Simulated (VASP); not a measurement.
# Run report: GeS, geometry relaxation (part 2 of 3)

GeS (Pnma, 8 atoms in the cell); Kohn-Sham DFT of a periodic cell, LDA, VASP PAW LDA potentials, recommended, no spin polarisation (VASP 6.6.1); cutoff 600 eV, 4×8×6 k-mesh, Gaussian smearing of 0.03 eV. The structure derives from an entry of the Crystallography Open Database.

Geometry of the input (Å; fractional positions):
```
10.3840  0.0000  0.0000
0.0000  3.7130  0.0000
0.0000  0.0000  4.1721
Ge 0.1183  0.2500  0.1193
Ge 0.3817  0.7500  0.6193
Ge 0.6183  0.2500  0.3807
Ge 0.8817  0.7500  0.8807
S  0.8531  0.2500  0.4928
S  0.6469  0.7500  0.9928
S  0.3531  0.2500  0.0072
S  0.1469  0.7500  0.5072
```

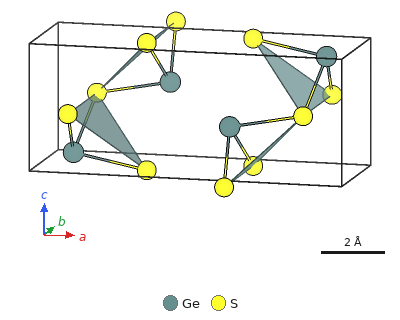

Figure 1. The input geometry (polyhedral view of the cell of the calculation, seen slightly off an axis; polyhedra are completed across the faces of the cell). An atom can appear more than once, as a periodic image.

**Parts of OUTCAR, continued**
```
   k-points           NKPTS =     60   k-points in BZ     NKDIM =     60   number of bands    NBANDS=     48
   number of dos      NEDOS =    301   number of ions     NIONS =      8
   total plane-waves  NPLWV =  90720
   dimension x,y,z NGX =    84 NGY =   30 NGZ =   36
   dimension x,y,z NGXF=   168 NGYF=   60 NGZF=   72
   ions per type =               4   4
   NGX,Y,Z   is equivalent  to a cutoff of  13.45, 13.43, 14.34 a.u.
   NGXF,Y,Z  is equivalent  to a cutoff of  26.90, 26.86, 28.69 a.u.
 SYSTEM =  GeS
   PREC   = accura    normal or accurate (medium, high low for compatibility)
   ISTART =      0    job   : 0-new  1-cont  2-samecut
   ICHARG =      2    charge: 1-file 2-atom 10-const
   ISPIN  =      1    spin polarized calculation?
   LNONCOLLINEAR =      F non collinear calculations
   LSORBIT =      F    spin-orbit coupling
   LASPH  =      T    aspherical Exc in radial PAW
   ENCUT  =  600.0 eV  44.10 Ry    6.64 a.u.  20.74  7.42  8.33*2*pi/ulx,y,z
   NELM   =     80;   NELMIN=  2; NELMDL= -5     # of ELM steps
   EDIFF  = 0.1E-06   stopping-criterion for ELM
   LREAL  =      F    real-space projection
   EDIFFG = -.1E-01   stopping-criterion for IOM
   NSW    =     40    number of steps for IOM
   IBRION =      2    ionic relax: 0-MD 1-quasi-New 2-CG
   NFREE  =      1    steps in history (QN), initial steepest desc. (CG)
   ISIF   =      4    stress and relaxation
   ISYM   =      2    0-nonsym 1-usesym 2-fastsym
   POTIM  = 0.5000    time-step for ionic-motion
   TEBEG  =    0.0;   TEEND  =   0.0 temperature during run
   PSTRESS=    0.0 pullay stress
   NELECT =      80.0000    total number of electrons
   NUPDOWN=      -1.0000    fix difference up-down
   EMIN   =  10.00;   EMAX   =-10.00  energy-range for DOS
   EFERMI =   0.00;   METHOD = LEGACY
   ISMEAR =     0;   SIGMA  =   0.03  broadening in eV -4-tet -1-fermi 0-gaus
   EFERMI_NEDOS =   21; number of points for ismear=-14 and -15
   IALGO  =     38    algorithm
   IMIX   =      4    mixing-type and parameters
     AMIX     =   0.40;   BMIX     =  1.00
     AMIX_MAG =   1.60;   BMIX_MAG =  1.00
  volume/ion in A,a.u.               =      20.11       135.69
  Fermi-wavevector in a.u.,A,eV,Ry     =   1.297050  2.451069 22.889614  1.682339
  Thomas-Fermi vector in A             =   2.428467
   LORBIT       =      0    0 simple, 1 ext, 2 COOP (PROOUT), +10 PAW based schemes
   GGA     = CA    functional components
   LHFCALC =     F    Hartree Fock is set to
   AEXX    =    0.0000 exact exchange contribution
   IVDW    =     0    specifies the selected vdW correction
   LEPSILON=     F    determine dielectric tensor
   LRPA    =     F    only Hartree local field effects (RPA)
 conjugate gradient relaxation of ions
 non-spin polarized calculation
 Gauss-broadening in eV      SIGMA  =   0.03
  energy-cutoff  :      600.00
  volume of cell :      160.86
 maximum number of plane-waves:      5420
 NGX is ok and might be reduce to    84
   NGX = 41   NGY = 15   NGZ = 17

--------------------------------------- Ionic step        1  -------------------------------------------

 number of electron      79.9999986 magnetization

 Free energy of the ion-electron system (eV)
  ---------------------------------------------------
  ext. energy  EPLUGINS =         0.00000000
  ---------------------------------------------------
  free energy    TOTEN  =       -41.78040646 eV

  energy without entropy =      -41.78040646  energy(sigma->0) =      -41.78040646

------------------------ aborting loop because EDIFF is reached ----------------------------------------

  FORCE on cell =-STRESS in cart. coord.  units (eV):
  Direction    XX          YY          ZZ          XY          YZ          ZX
  --------------------------------------------------------------------------------------
  -------------------------------------------------------------------------------------
  Total       -3.9553410     -4.1541038     -3.7044766      0.0000000      0.0000000      0.0000000
  in kB      -39.3958409    -41.3755511    -36.8971904      0.0000000      0.0000000      0.0000000
  external PRESSURE =     -39.2228608 kB  Pullay stress =       0.0000000 kB

 VOLUME and BASIS-vectors are now :
 -----------------------------------------------------------------------------
  energy-cutoff  :      600.00
  volume of cell :      160.86
      direct lattice vectors                 reciprocal lattice vectors
    10.384019190  0.000000000  0.000000000     0.096301825  0.000000000  0.000000000
     0.000000000  3.712982500  0.000000000     0.000000000  0.269325266  0.000000000
     0.000000000  0.000000000  4.172110008     0.000000000  0.000000000  0.239686873

 POSITION                                       TOTAL-FORCE (eV/Angst)
 -----------------------------------------------------------------------------------
      1.22847      0.92825      0.49775         0.282381      0.000000      0.221897
      3.96354      2.78474      2.58380        -0.282381      0.000000      0.221897
      6.42048      0.92825      1.58831         0.282381      0.000000     -0.221897
      9.15555      2.78474      3.67436        -0.282381      0.000000     -0.221897
      8.85826      0.92825      2.05593        -0.173288      0.000000      0.192118
      6.71777      2.78474      4.14198         0.173288      0.000000      0.192118
      3.66625      0.92825      0.03013        -0.173288      0.000000     -0.192118
      1.52576      2.78474      2.11618         0.173288     -0.000000     -0.192118
 -----------------------------------------------------------------------------------
    total drift:                                0.000000     -0.000000      0.000000

  FREE ENERGIE OF THE ION-ELECTRON SYSTEM (eV)
  ---------------------------------------------------
  free  energy   TOTEN  =       -41.7804064624 eV

  energy  without entropy=      -41.7804064624  energy(sigma->0) =      -41.78040646

--------------------------------------- Ionic step        2  -------------------------------------------

 number of electron      80.0000011 magnetization

------------------------ aborting loop because EDIFF is reached ----------------------------------------

  FORCE on cell =-STRESS in cart. coord.  units (eV):
  Direction    XX          YY          ZZ          XY          YZ          ZX
  --------------------------------------------------------------------------------------
  -------------------------------------------------------------------------------------
  Total       -3.2130325     -3.6640121     -2.9444590      0.0000000      0.0000000      0.0000000
  in kB      -32.0023275    -36.4941580    -29.3272921      0.0000000      0.0000000      0.0000000
  external PRESSURE =     -32.6079259 kB  Pullay stress =       0.0000000 kB

 VOLUME and BASIS-vectors are now :
 -----------------------------------------------------------------------------
  energy-cutoff  :      600.00
  volume of cell :      160.86
      direct lattice vectors                 reciprocal lattice vectors
    10.382938061  0.000000000  0.000000000     0.096311853  0.000000000  0.000000000
     0.000000000  3.708145519 -0.000000000     0.000000000  0.269676580  0.000000000
     0.000000000  0.000000000  4.177987184     0.000000000  0.000000000  0.239349705

 POSITION                                       TOTAL-FORCE (eV/Angst)
 -----------------------------------------------------------------------------------
      1.24196      0.92704      0.50917         0.173258     -0.000000      0.117880
      3.94951      2.78111      2.59816        -0.173258     -0.000000      0.117880
      6.43343      0.92704      1.57983         0.173258     -0.000000     -0.117880
      9.14098      2.78111      3.66882        -0.173258     -0.000000     -0.117880
      8.84898      0.92704      2.06810        -0.112165      0.000000      0.101174
      6.72543      2.78111      4.15710         0.112165     -0.000000      0.101174
      3.65751      0.92704      0.02089        -0.112165      0.000000     -0.101174
      1.53396      2.78111      2.10988         0.112165      0.000000     -0.101174
 -----------------------------------------------------------------------------------
    total drift:                                0.000000      0.000000     -0.000000

  FREE ENERGIE OF THE ION-ELECTRON SYSTEM (eV)
  ---------------------------------------------------
  free  energy   TOTEN  =       -41.8111973836 eV

  energy  without entropy=      -41.8111973836  energy(sigma->0) =      -41.81119738

--------------------------------------- Ionic step        3  -------------------------------------------

 number of electron      80.0000026 magnetization

------------------------ aborting loop because EDIFF is reached ----------------------------------------

  FORCE on cell =-STRESS in cart. coord.  units (eV):
  Direction    XX          YY          ZZ          XY          YZ          ZX
  --------------------------------------------------------------------------------------
  -------------------------------------------------------------------------------------
  Total       -2.1281832     -2.9372588     -1.8938514      0.0000000      0.0000000      0.0000000
  in kB      -21.1970519    -29.2555760    -18.8630687      0.0000000      0.0000000      0.0000000
  external PRESSURE =     -23.1052322 kB  Pullay stress =       0.0000000 kB

 VOLUME and BASIS-vectors are now :
 -----------------------------------------------------------------------------
  energy-cutoff  :      600.00
  volume of cell :      160.86
      direct lattice vectors                 reciprocal lattice vectors
    10.381492362  0.000000000  0.000000000     0.096325265  0.000000000  0.000000000
     0.000000000  3.701593435 -0.000000000     0.000000000  0.270153926  0.000000000
     0.000000000  0.000000000  4.185965364     0.000000000  0.000000000  0.238893520

 POSITION                                       TOTAL-FORCE (eV/Angst)
 -----------------------------------------------------------------------------------
      1.26026      0.92540      0.52468         0.013157     -0.000000     -0.031103
      3.93049      2.77620      2.61767        -0.013157     -0.000000     -0.031103
      6.45100      0.92540      1.56830         0.013157      0.000000      0.031103
      9.12123      2.77620      3.66128        -0.013157      0.000000      0.031103
      8.83641      0.92540      2.08465        -0.023120      0.000000     -0.030468
      6.73583      2.77620      4.17763         0.023120      0.000000     -0.030468
      3.64566      0.92540      0.00834        -0.023120      0.000000      0.030468
      1.54508      2.77620      2.10132         0.023120      0.000000      0.030468
 -----------------------------------------------------------------------------------
    total drift:                                0.000000     -0.000000      0.000000

  FREE ENERGIE OF THE ION-ELECTRON SYSTEM (eV)
  ---------------------------------------------------
  free  energy   TOTEN  =       -41.8272093514 eV

  energy  without entropy=      -41.8272093514  energy(sigma->0) =      -41.82720935

--------------------------------------- Ionic step        4  -------------------------------------------

 number of electron      80.0000026 magnetization

------------------------ aborting loop because EDIFF is reached ----------------------------------------

  FORCE on cell =-STRESS in cart. coord.  units (eV):
  Direction    XX          YY          ZZ          XY          YZ          ZX
  --------------------------------------------------------------------------------------
  -------------------------------------------------------------------------------------
  Total       -2.1167762     -2.6201395     -1.9562187      0.0000000      0.0000000      0.0000000
  in kB      -21.0834365    -26.0970169    -19.4842575      0.0000000      0.0000000      0.0000000
  external PRESSURE =     -22.2215703 kB  Pullay stress =       0.0000000 kB

 VOLUME and BASIS-vectors are now :
 -----------------------------------------------------------------------------
  energy-cutoff  :      600.00
  volume of cell :      160.86
      direct lattice vectors                 reciprocal lattice vectors
    10.396671457  0.000000000  0.000000000     0.096184630  0.000000000  0.000000000
     0.000000000  3.683503517 -0.000000000     0.000000000  0.271480669  0.000000000
     0.000000000  0.000000000  4.200381399     0.000000000  0.000000000  0.238073619

 POSITION                                       TOTAL-FORCE (eV/Angst)
 -----------------------------------------------------------------------------------
      1.26458      0.92088      0.52589         0.006927      0.000000     -0.017025
      3.93376      2.76263      2.62608        -0.006927     -0.000000     -0.017025
      6.46292      0.92088      1.57430         0.006927     -0.000000      0.017025
      9.13209      2.76263      3.67449        -0.006927     -0.000000      0.017025
      8.84688      0.92088      2.09109        -0.012808      0.000000     -0.017774
      6.74812      2.76263      4.19128         0.012808     -0.000000     -0.017774
      3.64855      0.92088      0.00910        -0.012808      0.000000      0.017774
      1.54979      2.76263      2.10929         0.012808     -0.000000      0.017774
 -----------------------------------------------------------------------------------
    total drift:                                0.000000     -0.000000     -0.000000

  FREE ENERGIE OF THE ION-ELECTRON SYSTEM (eV)
  ---------------------------------------------------
  free  energy   TOTEN  =       -41.8314861862 eV

  energy  without entropy=      -41.8314861862  energy(sigma->0) =      -41.83148619

--------------------------------------- Ionic step        5  -------------------------------------------

 number of electron      80.0000011 magnetization

------------------------ aborting loop because EDIFF is reached ----------------------------------------

  FORCE on cell =-STRESS in cart. coord.  units (eV):
  Direction    XX          YY          ZZ          XY          YZ          ZX
  --------------------------------------------------------------------------------------
  -------------------------------------------------------------------------------------
  Total       -2.0563729     -1.9697159     -2.0440483      0.0000000      0.0000000      0.0000000
  in kB      -20.4818093    -19.6186910    -20.3590540      0.0000000      0.0000000      0.0000000
  external PRESSURE =     -20.1531848 kB  Pullay stress =       0.0000000 kB

 VOLUME and BASIS-vectors are now :
 -----------------------------------------------------------------------------
  energy-cutoff  :      600.00
  volume of cell :      160.86
      direct lattice vectors                 reciprocal lattice vectors
    10.426517177  0.000000000  0.000000000     0.095909303  0.000000000  0.000000000
     0.000000000  3.648516922  0.000000000     0.000000000  0.274083969  0.000000000
     0.000000000  0.000000000  4.228521155     0.000000000 -0.000000000  0.236489298

 POSITION                                       TOTAL-FORCE (eV/Angst)
```

Run time: the LDA relaxation behind this (8 atoms in its input) took 7 min on 2 MPI ranks of Intel Xeon 6975P-C (Granite Rapids). Command: `mpirun -np 2 vasp_std > vasp.out`. The host was shared with other jobs.
